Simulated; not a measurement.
TePtSe

```
Te Pt Se
1.0
     3.92403    0.00000    0.00000
    -1.96201    3.39831    0.00000
     0.00000    0.00000    4.91348
Te Pt Se
1 1 1
Direct
  0.00000 0.00000 0.27334
  0.33333 0.66667 0.99072
  0.66667 0.33333 0.73595
```

Space group P3m1; a cell that goes back to a database of computed crystals (as listed there, or changed since), not necessarily the ambient phase.

Computed with DFT PBE+D3(BJ), scalar-relativistic, plane waves, PAW.

Question: What will maps of the valence pseudo-density and electron localisation function show?

Answer: Pt–Se (2.59 Å): ρ at the midpoint is about 0.49 e/Å³; the ELF is about 0.45 at the midpoint.
Te–Pt (2.66 Å): ρ at the midpoint is about 0.52 e/Å³; the ELF is about 0.55 at the midpoint.

Question: Metal or insulator at this level of theory?

Answer: It has no gap at the Fermi level in this calculation; for some compounds with open d or f shells that is a failure of the functional, or of the magnetic order tried, and not a property.

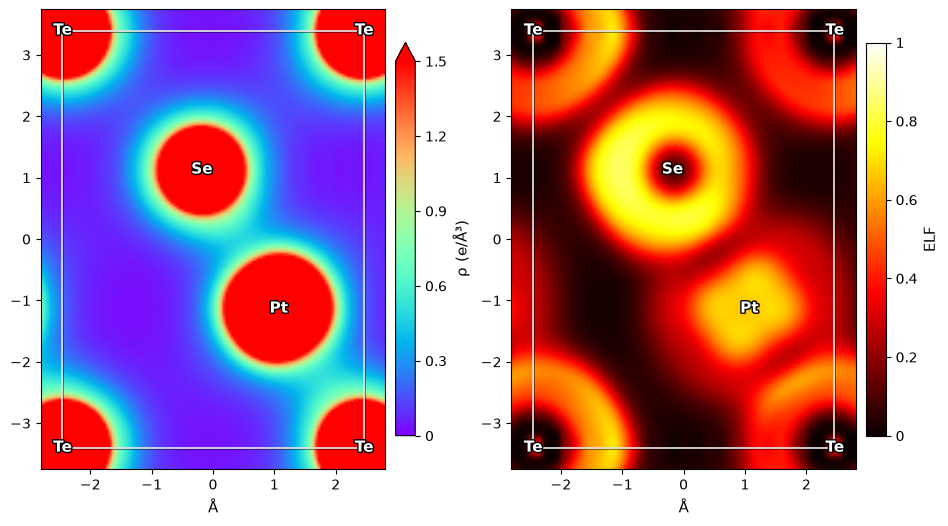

Computed valence pseudo-density and electron localisation function on the (110) plane of the conventional cell, in this order. 

In a PAW calculation such maps are meaningful between the atoms, not at the nuclei.

Time and hardware: the PBE+D3(BJ) cell relaxation behind this (3 atoms in its input) took 43 s (wall time) on 2 threads of AMD EPYC 9R14 (Zen 4), with a peak memory of 0.6 GiB. Command: `dft run input.yaml --threads 2 --pin off --max-ram 5120MiB --backend cpu --events-out ev --progress --plain --runs-dir out`. The host was shared with other jobs. The program was a development build.
